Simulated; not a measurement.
System: ZrSe₂ (space group P-3m1).

How it was computed, with an electronic-structure code: plane-wave DFT, no spin polarisation; energies at scaled volumes of the given cell, shape and fractions fixed, counted from the fit's minimum, third-order Birch-Murnaghan fit. All runs: no spin polarisation.

k mesh 8×8×5; occupations Fermi–Dirac; smearing width 0.05 eV; potentials built-in PAW; wave cutoff 420 eV; density cutoff 1680 eV.

Predict the energy against volume, with one curve for each functional. The cases: LDA; PBEsol; PBE.

The fitted equilibrium volumes, smallest first, are LDA 24.779, PBEsol 25.395, PBE 26.424 Å³/atom. The fitted bulk moduli, smallest first, are PBE 74.9, PBEsol 81.4, LDA 86.6 GPa.

LDA:
```tsv
volume (Å³/atom)	energy (meV/atom)
24.24	3.33
24.75	0.01
25.27	2.52
25.78	10.28
26.30	22.76
26.82	39.47
27.33	60.01
```

PBEsol:
```tsv
volume (Å³/atom)	energy (meV/atom)
24.24	14.52
24.75	4.31
25.27	0.16
25.78	1.48
26.30	7.72
26.82	18.41
27.33	33.11
```

PBE:
```tsv
volume (Å³/atom)	energy (meV/atom)
24.24	48.94
24.75	27.58
25.27	12.74
25.78	3.77
26.30	0.14
26.82	1.32
27.33	6.87
```

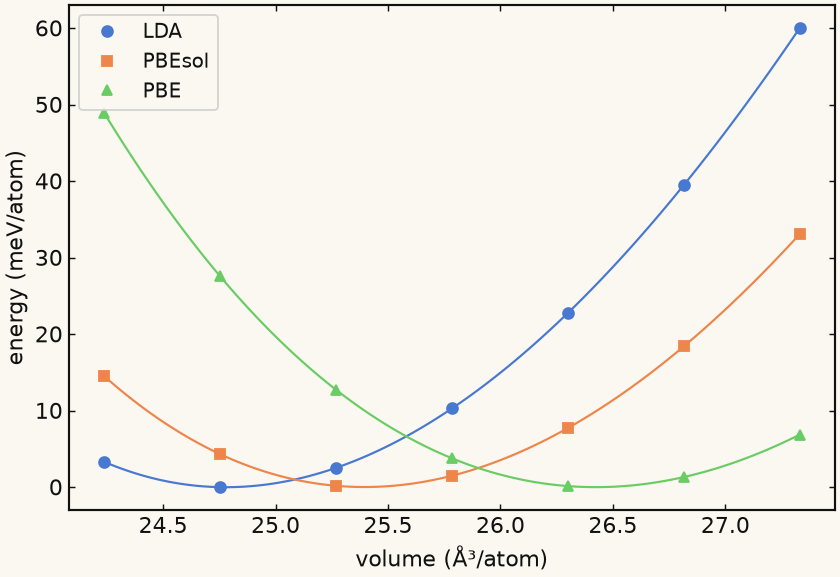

Note: the atomic fractions, and in a volume scan the shape, are frozen while scaling, which makes layered, chain and framework solids too stiff.

Timing: 24 timed runs behind this (inputs of 3 atoms) needed 2.6 to 41 s of wall time each (median 4 s), on one thread of Intel Xeon at 2.3 GHz. Among them: PBE single point (7 runs), 2.8 to 4.1 s each; PBEsol single point (7 runs), 4.5 to 7.2 s each; PBE equation of state, 22 s; PBEsol equation of state, 41 s. Each time covers all that its run computed. The hosts were shared, so the times are rough. The program was a development build.
